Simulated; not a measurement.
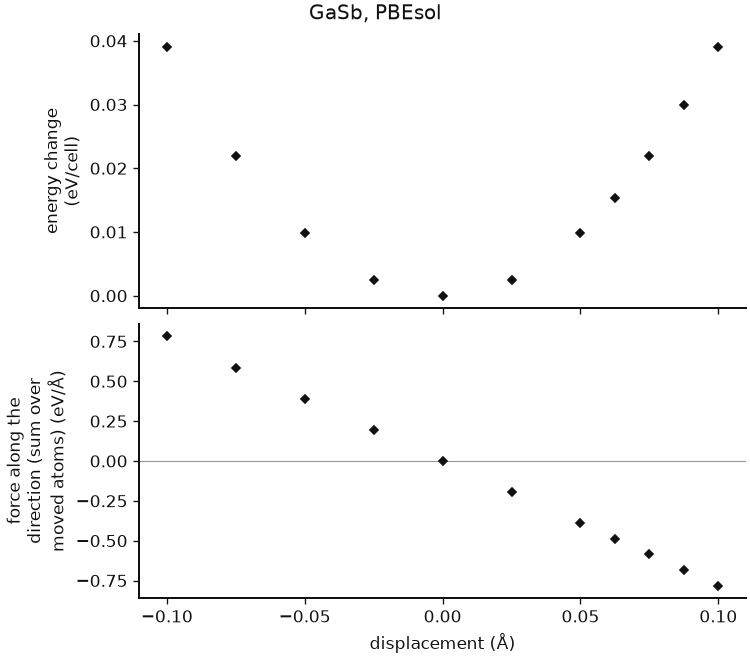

The picture above shows the energy change and force along the direction (sum over moved atoms) against displacement for GaSb, space group F-43m (No. 216).

The given structure:
```yaml
crystal:
  lattice:
    - [0.00000, 3.05900, 3.05900]
    - [3.05900, 0.00000, 3.05900]
    - [3.05900, 3.05900, 0.00000]
  atoms:
    - { symbol: Ga, position: [0.00000, 0.00000, 0.00000] }
    - { symbol: Sb, position: [0.75000, 0.75000, 0.75000] }
```

How it was computed, with an electronic-structure code: all atoms of one element of a crystal moved along a line, all else fixed, by plane-wave density functional theory with PAW datasets, free energies less that of the undisturbed cell; scalar-relativistic. Level: PBEsol, no spin polarisation.

- wave cutoff: 420 eV
- k mesh: 14×14×14
- occupations: Gaussian
- smearing width: 0.15 eV
- k shift: (0, 0, 0) (mesh steps)
- start: as given
- moved element: Ga
- direction: (0.7071, 0.7071, 0) (Cartesian unit vector)

The points at displacement −0.075, −0.025, 0.05 and 0.1 follow from computed ones by symmetry.

Question: Does the undistorted structure sit at the bottom of the curve?

Answer: Yes: the energy rises on both sides of the starting structure, which is therefore a minimum along this path.

Question: What does the force along the direction (sum over moved atoms) do across the range?

Answer: It falls from 0.78 eV/Å at displacement −0.1000 Å to −0.78 eV/Å at 0.1000 Å, and changes sign near 0.000 Å.

Question: What does the calculation give for the harmonic force constant k (E = k x²/2 near the start)?

Answer: 7.81 eV/Å².

Keep in mind: reference crystal is not relaxed.

Timing: 7 of the runs behind this (PBEsol single point; inputs of 2 atoms) took 5.6 to 92 s of wall time each (median 68 s), on one thread of Arm Neoverse V1 or Intel Xeon 6975P-C (Granite Rapids). Launch command: `dft run input.yaml --threads 1 --pin off --max-ram 2560MiB --backend cpu --events-out ev --progress --plain --runs-dir out`. The hosts were shared, so the times are rough. The program was a development build.
